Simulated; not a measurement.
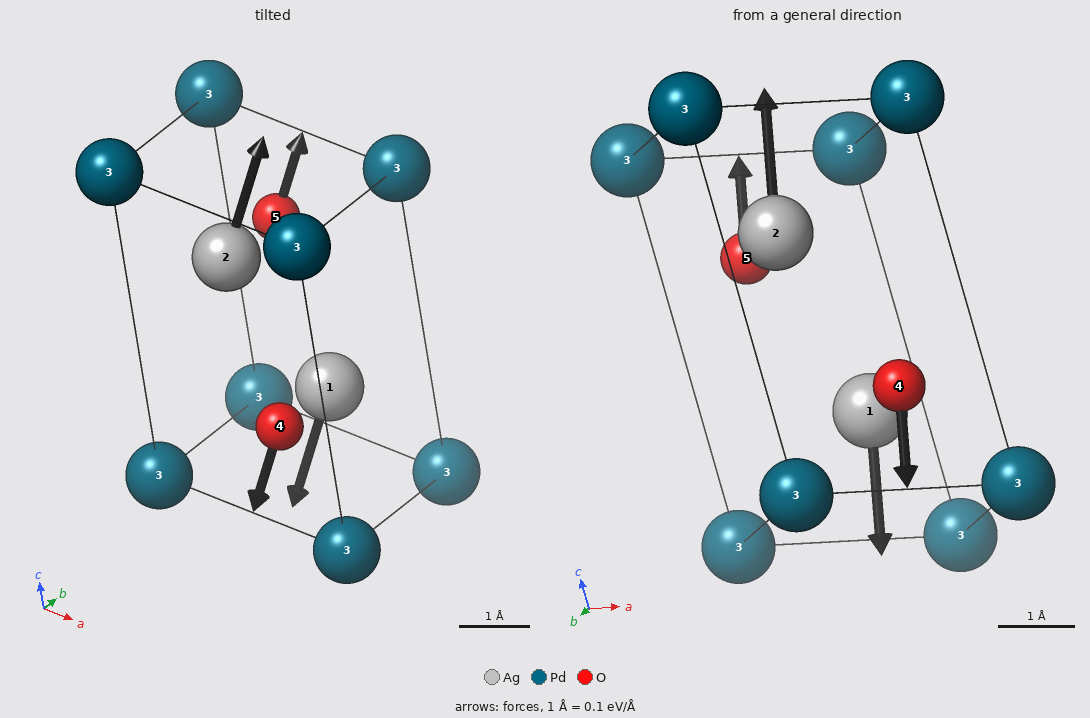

Spheres-only drawing of the structure, looking slightly off an axis and from a general direction. Atoms at the boundary of the cell (the run's own, in a reduced setting) (the box) are drawn once for each face, edge or corner they touch. The arrows are the computed forces on the atoms.

System: Ag2PdO2. The numbers come from DFT, PBEsol, plane waves, PAW, using a cutoff energy of 420 eV, k-points about 0.31 Å⁻¹ apart, Fermi-Dirac smearing of 0.02 eV, no spin polarisation.

Q: Judging by the arrows, is the geometry relaxed?

A: No. The atoms still feel forces of up to about 0.15 eV/Å, above a usual threshold of 0.01 to 0.03 eV/Å.

Q: Identify the atom with the maximum force.

A: Ag1 and Ag2, about 0.15 eV/Å.

Its origin is a structure as deposited in the Crystallography Open Database. Earlier steps of the study may have refined or changed the cell and positions. It went into a calculation with the program.

Time and hardware: the PBEsol single point behind this (5 atoms in its input) took 9.2 s (wall time) on 4 threads of Arm Neoverse N1, with a peak memory of 0.54 GiB. The host was shared, and the program was a development build.
